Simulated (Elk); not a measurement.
Input structure:

```xyz
4
Lattice="4.1191 0.0000 0.0000 -2.0596 3.5672 0.0000 0.0000 0.0000 5.0265" Properties=species:S:1:pos:R:3 pbc="T T T"
Y     0.0000    2.3782    3.7699
Y     2.0596    1.1891    1.2566
N     0.0000    2.3782    1.2566
N     2.0596    1.1891    3.7699
```

Characterise the structure given above.

The structure is one of YN. The atoms follow space group P6_3/mmc (No. 194); the Bravais lattice is primitive hexagonal. The cell has 4 atoms, namely 2 Y, 2 N. Y is linked to five N in a trigonal bipyramidal arrangement at 2.38 to 2.51 Å. Around each N lie five Y in a trigonal bipyramidal arrangement at 2.38 to 2.51 Å. The bonds build a three-dimensional framework.

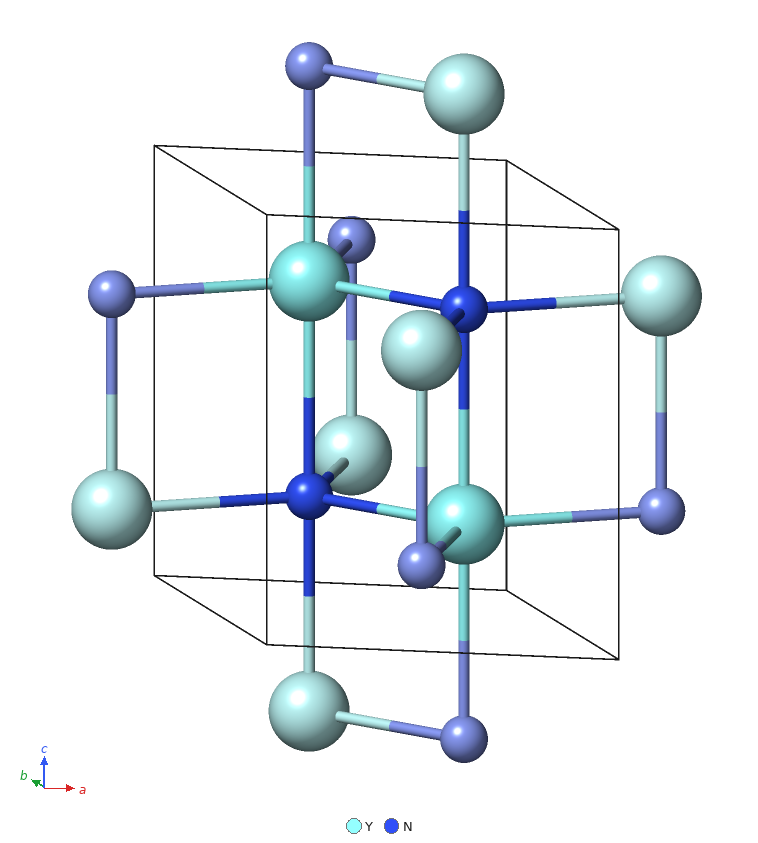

View slightly off an axis, drawn as a ball-and-stick model. The conventional unit cell is outlined; an atom on or near a face, edge or corner is repeated at each equivalent position. The bonded neighbours beyond the faces are included, in fainter colours. Colours: yttrium teal, nitrogen blue.

Origin of the cell: a structure listed in the Materials Project. The cell was then strained or its atoms displaced on purpose. It was run through Elk as a DFT input.

Time and hardware: the Elk run behind this (4 atoms in its input) took 1.8 min of wall time on one thread of Arm Neoverse V1. Command: `OMP_NUM_THREADS=1 elk`. The host was shared with other jobs.
